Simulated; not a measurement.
# GaAs (slab): what the fields show

Input

```
crystal:
  lattice:
    - [4.0010046535, 0.0, 0.0]
    - [-2.0005023268, 3.4649716706, 0.0]
    - [0.0, 0.0, 24.3503148947]
  atoms:
    - { symbol: As, position: [0.0, 0.0, 0.3490714612] }
    - { symbol: Ga, position: [0.3333333333, 0.6666666667, 0.3826111365] }
    - { symbol: As, position: [0.3333333333, 0.6666666667, 0.4832301624] }
    - { symbol: Ga, position: [0.6666666667, 0.3333333333, 0.5167698376] }
    - { symbol: As, position: [0.6666666667, 0.3333333333, 0.6173888635] }
    - { symbol: Ga, position: [0.0, 0.0, 0.6509285388] }
basis:
  ecutwfc: 420
kpoints:
  mp_grid: { grid: [9, 9, 1] }
hamiltonian:
  xc: pbesol
scf:
  occupations: { method: gaussian, width: 0.05 }
output:
  forces: true
  eigenvalues: true
  write_density: true
  write_potential: true
  elf: true
  volumetric_format: npy
relax:
  adjacent_minimum: "off"
  f_tol: 0.03
  max_steps: 70
  constraints: [{ sites: [0, 1, 2] }]
efield:
  axis: 3
  dipole_correction: true
  ramp_width: 0.04
```

Command:

```sh
dft run input.yaml --threads 2 --pin off --max-ram 5120MiB --backend cpu --events-out ev --progress --plain --runs-dir out
```

The fields are those of the run's last geometry, not of the input's.

Relaxed with some atoms held in place (force components of up to 0.6 eV/Å remain on those).

The calculation used DFT PBEsol, scalar-relativistic, plane waves, PAW.

Core electrons are frozen (PAW), and the valence fields are smoothed inside the atomic spheres.

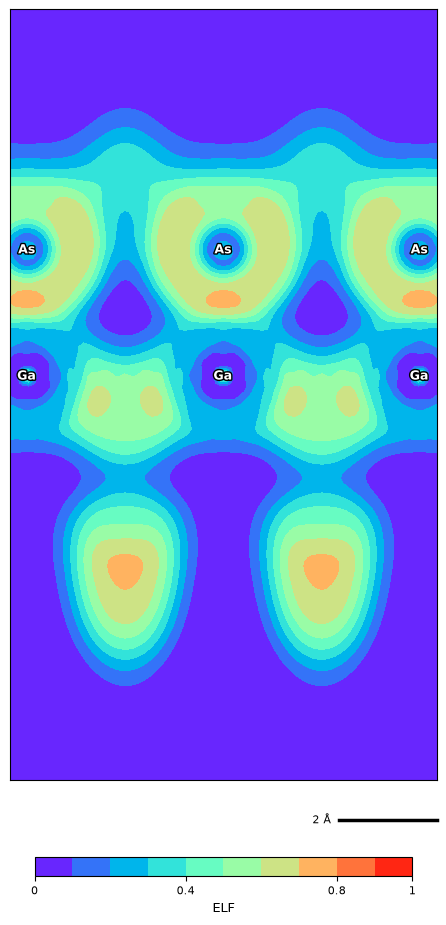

Figure 1. ELF on the (100) plane of the calculation cell, a cut from vacuum to vacuum.

> What do the fields say about this system?

- The section cuts through Ga and As sites.
- Ga–As (2.57 Å): the ELF is about 0.65 at the midpoint.
- The features right at Ga lie inside the PAW spheres, where the map follows smoothed inner orbitals and isn't to be read closely.

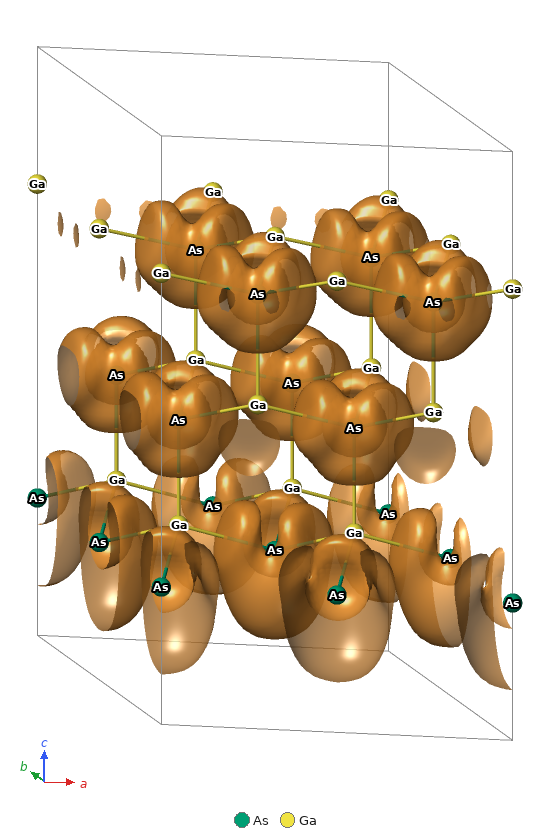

Figure 2. Isosurface of the electron localisation function at 0.6 (orange), seen slightly off an axis. Only the valence region is drawn (cores and ρ < 0.01 e/Å³ removed). Sticks mark near contacts.

> What do the ELF domains correspond to?

The surface consists of three regions on As in which the atom's valence shell and bonds are merged, counted in one cell of 6 atoms. Counts are for one cell; the picture repeats the cell along the surface.


Ga–As (2.42 Å): the ELF peaks at about 0.75 between the atoms.

> Metal or insulator at this level of theory?

It has no gap at the Fermi level at this level of theory.

Run time: a run of the PBEsol relaxation behind this (6 atoms in its input) needed 22 s on 2 threads of Intel Xeon 6975P-C (Granite Rapids), with a peak memory of 0.7 GiB. The host was shared with other jobs. The program was a development build.
